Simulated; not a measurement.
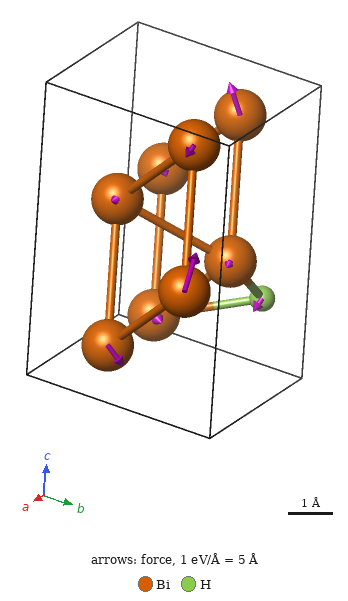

Starting geometry of crystalline Bi8H (set up in P1) (coarse preliminary run) with the computed forces as purple arrows. The picture is a ball-and-stick view of the cell of the calculation, seen slightly off an axis.

Case: 1 H put on empty site 1 of 4 host cells, relaxed.

The calculation used an electronic-structure code, DFT PBE, scalar-relativistic, plane waves, PAW. Set-up: plane-wave cutoff 420 eV; k-point mesh 2 × 4 × 4; occupations gaussian; smearing width 0.1 eV; no spin polarisation; cell and atoms relaxed; force threshold 0.0325 eV/Å; at most 70 steps.

> Is this structure relaxed? If not, where do the atoms go?

It isn't relaxed: the largest force vector, on a Bi atom, is 0.23 eV/Å. The final displacements have little in common with the starting forces (cosine between the two patterns 0.09). The atom that moves furthest relative to the cell is the H atom (1.68 Å along [1 −2 0]). Largest moves by element: H 1.68 Å, Bi 0.40 Å. Cell: a 9.361 → 10.002 Å (+6.8 %), b 4.681 → 4.976 Å (+6.3 %), c 6.805 → 6.794 Å (−0.2 %), α 106.9° → 113.9°, β 106.9° → 113.6°, γ 82.3° → 77.1°. Volume +3.6 %. Near-neighbour distances that change, for instance: Bi–H 2.719 → 4.145 Å, Bi–H 2.719 → 3.988 Å, Bi–H 2.526 → 3.754 Å, Bi–Bi 3.454 → 4.033 Å. Bond angles that change, for instance: Bi–Bi–Bi 95.3° → 115.9°, Bi–Bi–Bi 73.6° → 90.6°, Bi–Bi–Bi 84.7° → 68.2°. The space group, which depends on the tolerance, stays P1 (No. 1). Over 15 accepted moves (16 points after the start) the energy falls by 0.704 eV per cell of the calculation. Largest force component: 0.16 eV/Å at the start, 0.0092 eV/Å at the end. Pressure: 0.46 GPa at the start and 0.04 GPa at the end. The SCF was repeated once at an unchanged geometry on a basis and grid sized afresh for the cell, which shifted the energy by 8.2 meV per cell of the calculation at most.

Time and hardware: the PBE cell relaxation behind this (9 atoms in its input) took 5.9 min (wall time) on 2 threads of Arm Neoverse V1, with a peak memory of 0.74 GiB. Command: `dft run input.yaml --threads 2 --pin off --max-ram 5120MiB --backend cpu --events-out ev --progress --plain --runs-dir out`. The machine was shared, and the program was a development build.
